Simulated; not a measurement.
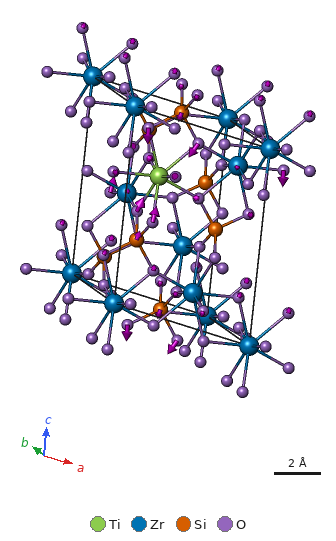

A relaxation of a defect cell of composition Zr$_{5}$TiSi$_{6}$O$_{24}$. The starting structure is drawn; purple arrows show the displacements, 10 times their true length.

The picture is a ball-and-stick view of the cell of the calculation, seen slightly off an axis.

Theory: DFT PBEsol, scalar-relativistic, plane waves, PAW. (plane-wave cutoff 420 eV; k-point mesh 2 × 2 × 2; occupations gaussian; smearing width 0.02 eV; no spin polarisation; atoms relaxed in a fixed cell; force threshold 0.03 eV/Å; at most 40 steps)

### Which element moves most?

Oxygen: up to 0.076 Å, against 0.044 Å for silicon.

### Describe the change and its energy.

The largest moves, 0.076 Å, are those of O atoms. By element the largest moves are O 0.076 Å, Si 0.044 Å, Zr 0.023 Å. Ti stays in place. The cell stays as it was. Some distances before and after: O–Ti 2.263 → 2.190 Å, O–Ti 2.129 → 2.100 Å, O–Si 1.631 → 1.646 Å, O–Zr 2.263 → 2.277 Å. Among the angles between lasting bonds that change: Zr–O–Si 149.6° → 146.9°, O–Si–O 96.9° → 94.3°. Over 4 accepted moves (5 points after the start) the energy falls by 0.183 eV per cell of the calculation. Largest force component: 1.2 eV/Å at the start, 0.018 eV/Å at the end. 1 step only repeated the SCF at the same geometry. Cost: 20 s on 8 threads of Arm Neoverse V1, on a shared host, peak memory 1.5 GiB.

Limits of the set-up: the periodic images lie only 6.6 Å apart, so the values are limited by the cell's size.
